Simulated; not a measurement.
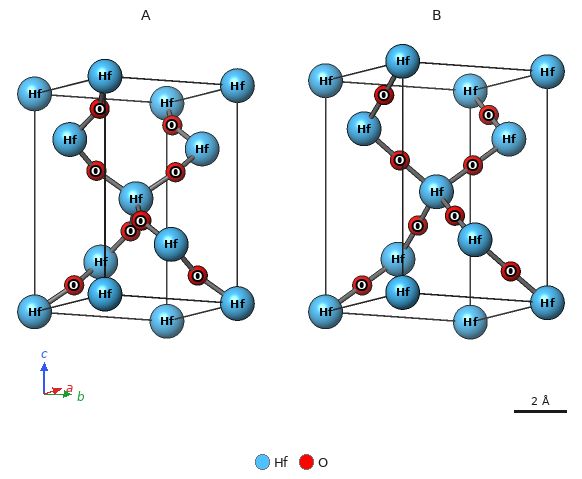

Two geometries of a crystal of HfO₂ (a generated structure, set up in I-42d) (coarse preliminary run), drawn at one scale. One is the start of a relaxation, the other its converged end. A ball-and-stick model of the conventional cell (2 times the calculation's cell), seen from a free direction. Lengths and directions refer to the drawn axes.

All numbers below come from an electronic-structure code, DFT PBE, scalar-relativistic, plane waves, PAW. Set-up: plane-wave cutoff 420 eV; k-point mesh 6 × 6 × 6; occupations gaussian; smearing width 0.1 eV; no spin polarisation; cell and atoms relaxed; force threshold 0.05 eV/Å; at most 60 steps.

Which of the two is the end point?

Answer. Structure B is the relaxed one. Case: Si → Hf on all its sites, cell and atoms relaxed. The largest moves relative to the cell, 0.55 Å, are those of O atoms. Hf stays in place. The drawn cell changes as follows: a = b 5.820 → 6.367 Å (+9.4 %), c 8.536 → 9.054 Å (+6.1 %); the volume changes by +26.9 %. Some distances before and after: Hf–O 1.883 → 1.953 Å. Among the angles between lasting bonds that change: Hf–O–Hf 146.8° → 177.9°. The space group, which depends on the tolerance, stays I-42d (No. 122). Over 7 accepted moves (11 points after the start) the energy falls by 141 meV per atom. Largest force component: 1.1 eV/Å at the start, 0.007 eV/Å at the end. The pressure goes from 13.41 to −0.04 GPa. The line search rejected the trial steps at points 7, 9 of the run, counted from 0. At 2 points the geometry stayed and the basis and grid were re-selected for the new cell (energy shift of 22.3 meV per atom at most each time).

Run time: the PBE cell relaxation behind this (6 atoms in its input) took 3.9 min (wall time) on one thread of Arm Neoverse V2, with a peak memory of 0.5 GiB. The command was `dft run input.yaml --threads 1 --pin off --max-ram 2560MiB --backend cpu --events-out ev --progress --plain --runs-dir out`. The host was shared with other jobs. The program was a development build.
